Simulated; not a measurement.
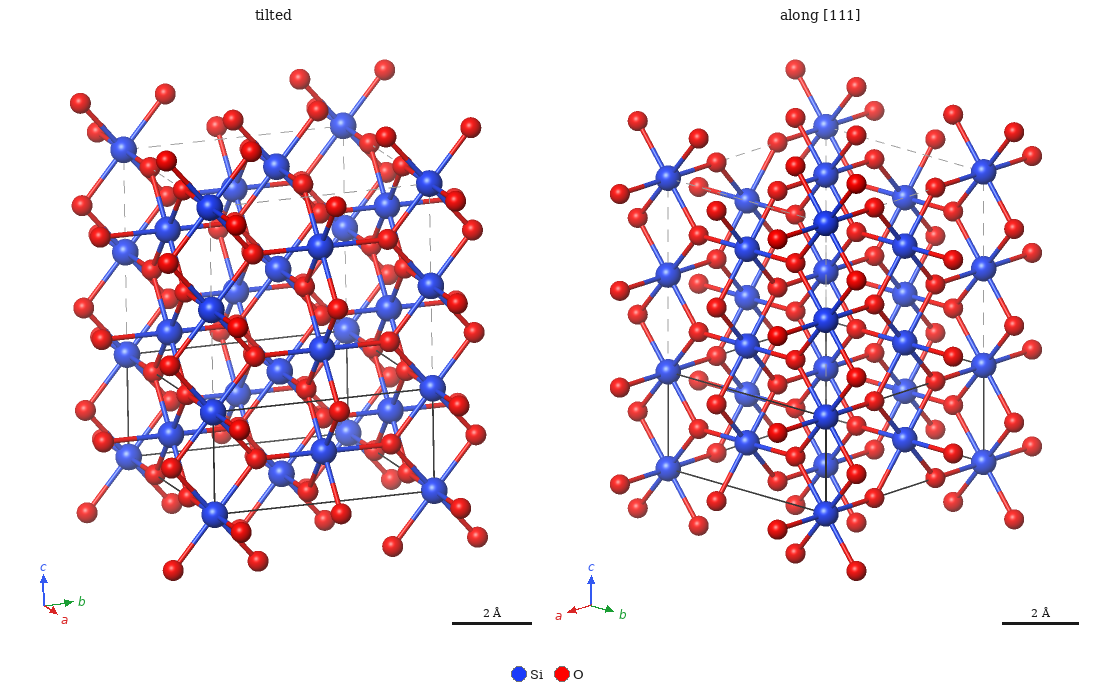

An orthographic ball-and-stick view of the structure, slightly off an axis and along [111]. One conventional unit cell is drawn solid; the view covers 1×1×3 cells. Some atoms of the next cells are drawn as well. Cell: a = 5.824 Å, b = 6.000 Å, c = 2.668 Å, α = 90.00°, β = 92.45°, γ = 90.00°.

- The formula is SiO₂.
- It is base-centred monoclinic, space group C2/m (No. 12).
- Content of the cell: 4 Si, 8 O (Z = 4).
- Si is linked to six O in a distorted octahedral arrangement at about 1.7 to 1.8 Å. The coordination shell of O holds three Si at about 1.7 to 1.8 Å.
- The bonds build a three-dimensional framework.

The structure was taken from a structure as deposited in the Crystallography Open Database. The cell was then strained or its atoms displaced on purpose. It was run through an electronic-structure code as a DFT input.

At this level of theory the cell isn't at rest (compressed, at 5 GPa), so its distances can differ from those at equilibrium, the more so the softer the solid.

Timing: the run behind this (6 atoms in its input) took 48 s on 2 threads of Arm Neoverse V2, with a peak memory of 0.85 GiB. The command was `dft run input.yaml --threads 2 --pin off --max-ram 8192MiB --backend cpu --events-out ev --progress --plain --runs-dir out`. The host was shared, and the program was a development build.
